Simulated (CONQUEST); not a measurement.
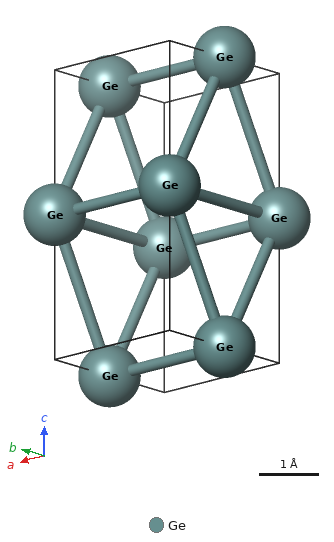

Figure 1. The structure as given in the input (ball-and-stick view of the cell of the calculation, seen at an oblique angle). An atom can appear more than once, as a periodic image. Near neighbours in the periodic cell (some may lie outside the picture): Ge has 8 Ge at 2.66 to 2.91 Å.

# Single-point calculation at one volume of an equation of state of Ge

System: Ge (Cmmm, 2 atoms in the cell).
Method: Kohn-Sham DFT of a periodic cell, PBEsol, PseudoDojo NC PBEsol, no spin polarisation (CONQUEST 1.3).

The structure derives from a Materials Project entry. It belongs to a series of runs on one base structure; here: volume scaled by 0.96.

Log:
```
Simulation cell dimensions:     5.0300 a0 x     5.2091 a0 x     9.6957 a0

      Atomic coordinates (a0)
         Atom         X         Y         Z  Species
            1    0.0000    0.0000    4.8478        1
            2    0.0000    2.6045    0.0000        1

         Monkhorst-Pack mesh:  10 x   9 x   5 gamma-centred
        This calculation includes non-local pseudopotentials,
         with a maximum core radius of      7.09479220

    Job title: Ge
    Job to be run: static calculation

    Ground state search:
      Support functions represented with PAO basis
      1:1 PAO to SF mapping
      Non-spin-polarised electrons
      Solving for the K matrix using diagonalisation
      Using Fermi-Dirac smearing

    Integration grid size:     32 x   32 x   60

    Integration grid spacing:  0.157 a0 x 0.163 a0 x 0.162 a0

    Number of species:  1
    --------------------------------------------------------
    |   #  mass (au)  Charge (e)  SF Rad (a0)  NSF  Label  |
    --------------------------------------------------------
    |   1     72.610      14.000        7.325   18  Ge     |
    --------------------------------------------------------
          SCF tolerance:                 0.00000100
          SCF iterations:               100

    LibXC version:  6. 2. 2
    Using the GGA functional Perdew, Burke & Ernzerhof SOL
    Using the GGA functional Perdew, Burke & Ernzerhof SOL

           radial cut-off to be used is taken to be max PAO cut-off radius for this species:    7.094792

           greatest ang. mom. for making density from PAOs:  2
    Minimum blocs/proc is      960. Maximum blocs/proc is      960
    set_atom_dens: In set_atomic_density, electrons :      28.000000000000
 matrix_size & matrix_size_padH =           36          36

    Screened ion int: energy:    -140.441109020560 Ha

    new_SC_potl: Starting.  Tolerance:  0.10000E-05

    PulayMixSC: Starting Pulay mixing, A_up =  0.500 A_dn =  0.500
    PulayMixSC: Spin non-polarised calculation.
          Harris-Foulkes Energy            :      -178.367023743904440 Ha
          GroundState Energy (E-(1/2)TS)   :      -178.367213353886712 Ha
          Free Energy (E-TS)               :      -178.367402963868983 Ha
          DFT Total Energy                 :      -178.360814315976256 Ha
          Total number of electrons        :        28.000000000000867
    PulayMixSC: Pulay iteration     1 residual:              0.16267E-02
          Harris-Foulkes Energy            :      -178.362946773618432 Ha
          GroundState Energy (E-(1/2)TS)   :      -178.363137711518903 Ha
          Free Energy (E-TS)               :      -178.363328649419344 Ha
          DFT Total Energy                 :      -178.362317140110434 Ha
          Total number of electrons        :        28.000015118975234
    PulayMixSC: Pulay iteration     2 residual:              0.56472E-03
          Harris-Foulkes Energy            :      -178.362483127296571 Ha
          GroundState Energy (E-(1/2)TS)   :      -178.362675588749823 Ha
          Free Energy (E-TS)               :      -178.362868050203076 Ha
          DFT Total Energy                 :      -178.362485015391883 Ha
          Total number of electrons        :        28.000026109588067
    PulayMixSC: Pulay iteration     3 residual:              0.88563E-04
          Harris-Foulkes Energy            :      -178.362485128330434 Ha
          GroundState Energy (E-(1/2)TS)   :      -178.362677512044542 Ha
          Free Energy (E-TS)               :      -178.362869895758649 Ha
          DFT Total Energy                 :      -178.362485092420854 Ha
          Total number of electrons        :        28.000028670994080
    PulayMixSC: Pulay iteration     4 residual:              0.49093E-05
          Harris-Foulkes Energy            :      -178.362485715159778 Ha
          GroundState Energy (E-(1/2)TS)   :      -178.362678087319466 Ha
          Free Energy (E-TS)               :      -178.362870459479154 Ha
          DFT Total Energy                 :      -178.362485711375143 Ha
          Total number of electrons        :        28.000028062142125
    PulayMixSC: Pulay iteration     5 residual:              0.11492E-05
          Harris-Foulkes Energy            :      -178.362485132026478 Ha
          GroundState Energy (E-(1/2)TS)   :      -178.362677510847931 Ha
          Free Energy (E-TS)               :      -178.362869889669383 Ha
          DFT Total Energy                 :      -178.362485131948290 Ha
          Total number of electrons        :        28.000030127550957
    PulayMixSC: Pulay iteration     6 residual:              0.20609E-06
    PulayMixSC: Reached SCF tolerance of  0.20609E-06 after      6 iterations
      | Number of electrons      =        28.000030
      |* band energy as 2Tr[K.H] =       -24.520399189011602 Ha
      |  screened ion-ion energy =      -140.441109020560134 Ha
      |  Ha correction           =         0.814949975333234 Ha
      |  XC correction           =       -14.215925916505414 Ha
      | GS Energy as E-(1/2)TS   =      -178.362677510847931 Ha
      | Free Energy as E-TS      =      -178.362869889669383 Ha
      |* Harris-Foulkes energy   =      -178.362485132026478 Ha
      |* DFT total energy        =      -178.362485131948290 Ha
      |  estimated accuracy      =        -0.000000000078188 Ha

    force: Forces on atoms (Ha/a0)
    force:  Atom   X              Y              Z
    force:     1   0.0000000000  -0.0000000000   0.0000000000
    force:     2   0.0000000000   0.0000000000  -0.0000000000

    force: Maximum force :        0.00000000(Ha/a0) on atom         1 in y direction
    force: Force Residual:        0.00000000 Ha/a0
    force: Total stress:         -0.36485864     0.00000000     0.00000000 GPa
                             0.00000000     0.18760183     0.00000000
                             0.00000000     0.00000000    -0.30003463
    force: Average pressure:      0.15909714 GPa

    force: Finished force
    get_E_and_F: Change in energy during last step of electronic optimisation:  0.58313E-06

    BIBLIOGRAPHY: Please consider citing the following references in the conquest.bib file

    CONQUEST:         Bowler2002pt, Miyazaki2004, Nakata2020
    Basis:            Bowler2019
    DM:               Bowler:2006xr
    Pseudopotentials: Hamann2013, Bowler2019
    XC references from LibXC:
```

File coords.dat:
```
    5.0300048713     0.0000000000     0.0000000000
    0.0000000000     5.2090916427     0.0000000000
    0.0000000000     0.0000000000     9.6956918425
2
  0.0000000000   0.0000000000   0.5000000000 1 T T T
  0.0000000000   0.5000000000   0.0000000000 1 T T T
```

This output came from the following input.

The input:
```
IO.Title Ge
IO.Coordinates coords.dat
IO.FractionalAtomicCoords T
IO.Iprint 2
IO.Iprint_init 1
General.NumberOfSpecies 1
General.PseudopotentialType hamann
AtomMove.TypeOfRun static
AtomMove.FullStress T
Grid.PointsAlongX 32
Grid.PointsAlongY 32
Grid.PointsAlongZ 60
DM.SolutionMethod diagon
Diag.MPMesh T
Diag.GammaCentred T
Diag.MPMeshX 10
Diag.MPMeshY 9
Diag.MPMeshZ 5
Diag.kT 0.00183747
minE.SCTolerance 1e-6
SC.MaxIters 100
IO.AtomChargeOutput T
%block ChemicalSpeciesLabel
1 72.610 Ge
%endblock
```

Run as:
```bash
OMP_NUM_THREADS=1 Conquest
```

Results in brief:

| quantity | value |
| --- | --- |
| outcome | converged |
| space group (tolerance 0.01 Å) | Cmmm (65) |
| electrons treated | 28 |
| free energy | −4853.5009 eV |
| gap on the k-point mesh | none (metallic) |
| pressure | 0.16 GPa |
| largest force (length of the vector) | under 0.001 eV/Å |
| hardware | 1 thread of AMD EPYC (Zen 3), 32 GiB of memory available, shared host |
| wall time | 70 s |
| peak memory | 0.56 GiB |
